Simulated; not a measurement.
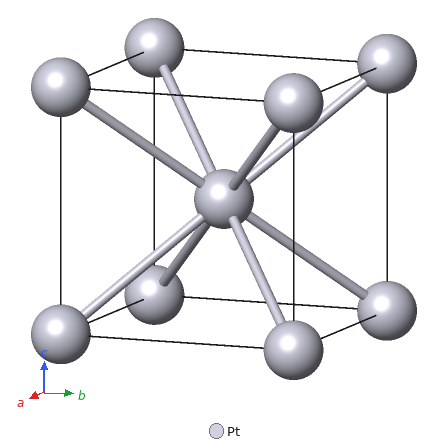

System: Pt, space group Im-3m (No. 229). The picture shows the conventional cell.

Starting cell:
```
CELL_PARAMETERS angstrom
-1.58422 1.58422 1.58422
1.58422 -1.58422 1.58422
1.58422 1.58422 -1.58422
ATOMIC_POSITIONS crystal
Pt 0.00000 0.00000 0.00000
```

Method: plane-wave DFT, no spin polarisation; energies at scaled volumes of the given cell, shape and fractions fixed, counted from the fit's minimum, third-order Birch-Murnaghan fit. Level: PBE.

k mesh 12×12×12; occupations Fermi–Dirac; smearing width 0.05 eV; potentials built-in PAW; wave cutoff 420 eV; density cutoff 1680 eV.

Describe the result: the energy against volume. The volume takes the values 14.95, 15.27, 15.59, 15.90, 16.22, 16.54, 16.86 Å³/atom.

A third-order Birch–Murnaghan fit gives V0 = 15.81 Å³/atom, B0 = 240 GPa and B′ = 5.4. The energy is 39.92 meV/atom at volume 14.95 Å³/atom and 44.95 meV/atom at 16.86 Å³/atom; the lowest computed point is at volume 15.90 Å³/atom (0.38 meV/atom).

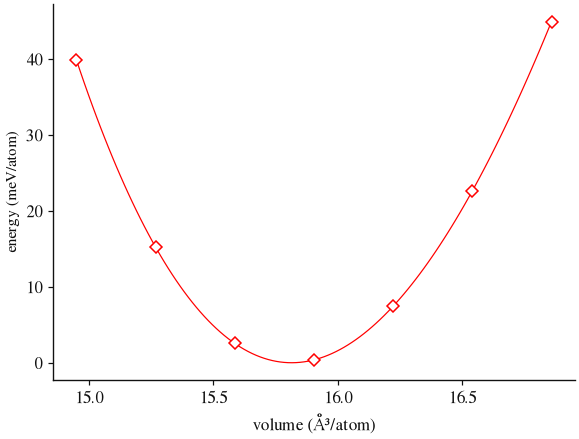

Keep in mind: spin-orbit coupling left out, heavy elements.

Timing: a run of the PBE equation of state behind this took 4 s on 2 threads of Arm Neoverse V2. The host was shared with other jobs. The program was a development build.
